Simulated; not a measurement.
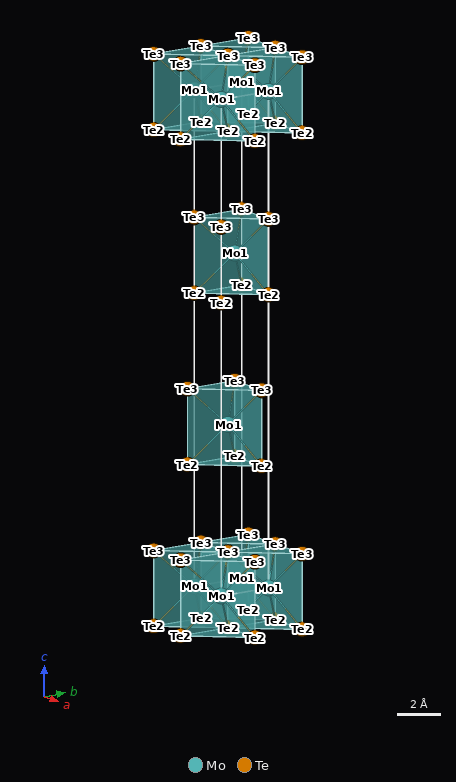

Fig. 1: The structure as given in the input (polyhedral view of the cell 3 times as large as that of the calculation, set on its symmetry axes, seen slightly off an axis; polyhedra are completed across the faces of the cell; atoms are numbered from 1 in the order of the input).

# Two runs on MoTe2

System: MoTe2 (R3m, 3 atoms in the cell).
Method of run 1: DFT, PBE, dispersion d3bjatm, plane waves, PAW, no spin polarisation.

The structure was made by swapping elements on the sites of another compound; it need not be a known phase. Text and figures count atoms from 1; the logs count them from 0 in places.

Input file, run 1:
```yaml
crystal:
  lattice:
    - [1.7784771914, 1.0268042852, 7.901576459]
    - [-1.7784771914, 1.0268042852, 7.901576459]
    - [0.0, -2.0536085704, 7.901576459]
  atoms:
    - { symbol: Mo, position: [0.9997729372, 0.9997729372, 0.9997729372] }
    - { symbol: Te, position: [0.4093760926, 0.4093760926, 0.4093760926] }
    - { symbol: Te, position: [0.2568519702, 0.2568519702, 0.2568519702] }
basis:
  ecutwfc: 420
  xc_grid: 3
kpoints:
  mp_grid: { grid: [12, 12, 12] }
hamiltonian:
  xc: pbe
  dispersion: d3bjatm
scf:
  occupations: { method: gaussian, width: 0.02 }
output:
  forces: true
  eigenvalues: true
  stress: true
```

Launched with:
```bash
dft run input.yaml --threads 1 --pin off --max-ram 2560MiB --backend cpu --events-out ev --progress --plain --runs-dir out
```

Hardware: 1 thread of Intel Xeon (Granite Rapids), 32 GiB of memory available, shared host.

Output, shortened to warnings, some set-up lines, iterations and results (run 1):
```
Basis set: ecut = 420 eV, 1665 PW (Γ), FFT grids on a1−a3, a2−a3, a3, exchange–correlation on 72×72×180 points (27 copies of the dense FFT grid, shifted against one another)
Symmetry: 6 space group operations
k-points: 189 of 1728 (time reversal used)
Initial density: superposition of atomic densities (neutral atoms: chi_scale 0, normalization atom), corrected by the library's trained network
[...]
SCF iter   1: F=—  HF=-18918.063290 eV  |F-HF|=—  |Δ(HF+E_count)|=         —  Δρ=4.41e-3  dr2=1.09e-2  ethr=1.77e-3  ⟨swp⟩=6.7  Hψ=23529  notcnv=0
SCF iter   2: F=—  HF=-18918.067462 eV  |F-HF|=—  |Δ(HF+E_count)|=   4.17e-3  Δρ=2.55e-3  dr2=3.13e-3  ethr=2.38e-5  ⟨swp⟩=2.0  Hψ=9181  notcnv=0  defer=189
SCF iter   3: F=—  HF=-18918.069390 eV  |F-HF|=—  |Δ(HF+E_count)|=   1.93e-3  Δρ=1.20e-3  dr2=2.15e-3  ethr=6.81e-6  ⟨swp⟩=2.0  Hψ=7248  notcnv=0
SCF iter   4: F=—  HF=-18918.069632 eV  |F-HF|=—  |Δ(HF+E_count)|=   2.42e-4  Δρ=1.93e-4  dr2=5.64e-5  ethr=4.67e-6  ⟨swp⟩=2.0  Hψ=7034  notcnv=0
SCF iter   5: F=—  HF=-18918.069658 eV  |F-HF|=—  |Δ(HF+E_count)|=   2.62e-5  Δρ=6.91e-5  dr2=1.20e-5  ethr=1.23e-7  ⟨swp⟩=2.0  Hψ=6772  notcnv=0
SCF iter   6: F=—  HF=-18918.069664 eV  |F-HF|=—  |Δ(HF+E_count)|=   5.92e-6  Δρ=2.56e-5  dr2=1.35e-6  ethr=2.60e-8  ⟨swp⟩=2.0  Hψ=6535  notcnv=0
SCF iter   7: F=-18918.069666 eV  HF=-18918.069666 eV  |F-HF|=1.94e-7  |Δ(HF+E_count)|=   1.34e-6  Δρ=7.37e-6  dr2=7.66e-8  ethr=2.17e-10  ⟨swp⟩=4.6  Hψ=21554  notcnv=0
SCF 1 converged in 7 iterations: F = -18918.069666 eV  dr2 = 7.66e-8
SCF converged after 7 iterations
Free energy (F): -18918.069666 eV
Harris-Foulkes:  -18918.069666 eV  (|F-HF|=1.94e-7)
Internal energy: -18918.069666 eV  (E = F + TS)
E sigma→0 (E₀):  -18918.069666 eV
Fermi energy:    10.534500 eV
--- Per-component energies (eV) ---
  E_band       = -676.506541
  E_kinetic    = 802.712344
  E_local      = -4986.948068  (includes V_loc(G=0)·N_el)
  E_nonlocal   = -476.430405
  E_hartree    = 2663.269894
  E_xc         = -431.988710
  E_vxc        = -437.214435  (∫ρ·V_xc dr)
  E_paw        = -12526.903978  (= ΣΔE_a)
  E_vpaw       = -905.153659  (= ΣTr[D̂ρ^β])
  E_aug_tail   = -0.000352  (compensation charges beyond the density's cutoff)
  E_ewald      = -3960.449473
  E_disp       = -1.330917  (pairwise vdW)
  E_smearing   = -0.000000  (= −TS)
  E_closure    = -0.000000  (closes the sum)
  Σ components = -18918.069666   (vs F -18918.069666, Δ=0.00e0)
--- Forces (eV/Å), atoms counted from 1 ---
  atom   1  Mo     0.00000000     0.00000000    -0.00016557
  atom   2  Te     0.00000000    -0.00000000    -0.04000667
  atom   3  Te     0.00000000     0.00000000     0.04016572
  max |Σ_I F_I| component: 6.52e-6 eV/Å
--- Stress (GPa, compression-positive) ---
       -2.366708       0.000000       0.000000
        0.000000      -2.366708      -0.000000
        0.000000      -0.000000      -2.131196
  P = ⅓ Tr σ = -2.2882 GPa (-22.882 kbar)
```

The input of run 2 differs as follows (lines with − go, lines with + come):
```diff
-  xc_grid: 3
+  band_path: { path: [VBM, CBM], npoints: 2 }
-  dispersion: d3bjatm
+checkpoint:
+  read: start.run
+  write: ck
+  compress: false
+  write_wavefunctions: false
+  write_every: 100000
```

Predict how the results change.

The total energies belong to different models, so their difference says nothing on which is more stable or more accurate. The pressure goes from −2.29 to −0.01 GPa. The largest force goes from 0.040 to 0.001 eV/Å. On the same kind of shared host run 2 took about 2 times as long.

Output, shortened to warnings, some set-up lines, iterations and results (run 2):
```
Basis set: ecut = 420 eV, 1665 PW (Γ), FFT grids on a1−a3, a2−a3, a3, exchange–correlation on 48×48×120 points (8 copies of the dense FFT grid, shifted against one another)
Symmetry: 6 space group operations
k-points: 189 of 1728 (time reversal used)
Initial density: read from a saved state, or passed on in memory by an earlier SCF of this step, an earlier step, the calling program or the single point that the run made first
[...]
SCF iter   1: F=—  HF=-18916.738745 eV  |F-HF|=—  |Δ(HF+E_count)|=         —  Δρ=4.85e-7  dr2=3.42e-10  ethr=2.33e-7  ⟨swp⟩=4.0  Hψ=37101  notcnv=0
SCF iter   2: F=—  HF=-18916.738748 eV  |F-HF|=—  |Δ(HF+E_count)|=   2.91e-6  Δρ=2.94e-7  dr2=2.56e-10  ethr=1.00e-12  ⟨swp⟩=7.5  Hψ=25021  notcnv=0
SCF iter   3: F=-18916.738748 eV  HF=-18916.738748 eV  |F-HF|=1.82e-11  |Δ(HF+E_count)|=  3.27e-11  Δρ=1.43e-7  dr2=4.56e-11  ethr=1.00e-12  ⟨swp⟩=1.0  Hψ=11340  notcnv=0
SCF 1 converged in 3 iterations: F = -18916.738748 eV  dr2 = 4.56e-11
NSCF: frozen V_eff on 32 k-points
NSCF: frozen V_eff on 32 k-points
NSCF: frozen V_eff on 32 k-points
NSCF: frozen V_eff on 32 k-points
NSCF: frozen V_eff on 32 k-points
NSCF: frozen V_eff on 21 k-points
NSCF: frozen V_eff on 7 k-points
NSCF: frozen V_eff on 21 k-points
NSCF: frozen V_eff on 11 k-points
NSCF: frozen V_eff on 21 k-points
NSCF: frozen V_eff on 11 k-points
NSCF: frozen V_eff on 20 k-points
NSCF: frozen V_eff on 14 k-points
NSCF: frozen V_eff on 21 k-points
NSCF: frozen V_eff on 8 k-points
NSCF: frozen V_eff on 22 k-points
NSCF: frozen V_eff on 16 k-points
NSCF: frozen V_eff on 8 k-points
NSCF: frozen V_eff on 6 k-points
NSCF: frozen V_eff on 7 k-points
NSCF: frozen V_eff on 7 k-points
NSCF: frozen V_eff on 12 k-points
NSCF: frozen V_eff on 10 k-points
NSCF: frozen V_eff on 7 k-points
NSCF: frozen V_eff on 7 k-points
NSCF: frozen V_eff on 7 k-points
NSCF: frozen V_eff on 6 k-points
NSCF: frozen V_eff on 11 k-points
NSCF: frozen V_eff on 10 k-points
NSCF: frozen V_eff on 3 k-points
SCF converged after 3 iterations
Free energy (F): -18916.738748 eV
Harris-Foulkes:  -18916.738748 eV  (|F-HF|=1.82e-11)
Internal energy: -18916.738748 eV  (E = F + TS)
E sigma→0 (E₀):  -18916.738748 eV
Fermi energy:    10.534637 eV
--- Per-component energies (eV) ---
  E_band       = -676.502708
  E_kinetic    = 802.710839
  E_local      = -4986.939726  (includes V_loc(G=0)·N_el)
  E_nonlocal   = -476.431029
  E_hartree    = 2663.263292
  E_xc         = -431.988498
  E_vxc        = -437.214159  (∫ρ·V_xc dr)
  E_paw        = -12526.903801  (= ΣΔE_a)
  E_vpaw       = -905.154319  (= ΣTr[D̂ρ^β])
  E_aug_tail   = -0.000352  (compensation charges beyond the density's cutoff)
  E_ewald      = -3960.449473
  E_smearing   = -0.000000  (= −TS)
  E_closure    = -0.000000  (closes the sum)
  Σ components = -18916.738748   (vs F -18916.738748, Δ=0.00e0)
--- Forces (eV/Å), atoms counted from 1 ---
  atom   1  Mo     0.00000000     0.00000000    -0.00016322
  atom   2  Te     0.00000000     0.00000000    -0.00096728
  atom   3  Te     0.00000000     0.00000000     0.00113070
  max |Σ_I F_I| component: 1.95e-7 eV/Å
--- Stress (GPa, compression-positive) ---
       -0.013801       0.000000      -0.000000
        0.000000      -0.013801      -0.000000
        0.000000      -0.000000      -0.014361
  P = ⅓ Tr σ = -0.0140 GPa (-0.140 kbar)
```

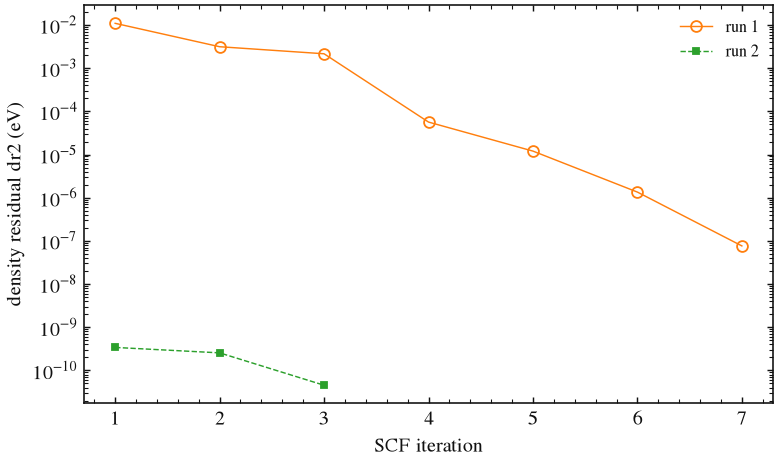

Fig. 2: Convergence of the two runs: density residual dr2 against the SCF iteration. Run 1 takes 7 iterations in all, and run 2 takes 3.

The two runs side by side:

| quantity | run 1 | run 2 |
| --- | --- | --- |
| outcome | converged | converged |
| free energy per atom (eV) | −6306.0232 | −6305.5796 |
| gap on the mesh (eV) | 1.07 | 1.07 |
| pressure (GPa) | −2.29 | −0.01 |
| largest force (eV/Å) | 0.040 | 0.001 |
| irreducible k-points | 189 | 189 |
| plane waves at Γ | 1665 | 1665 |
| wall time (shared host) | 20 s | 39 s |
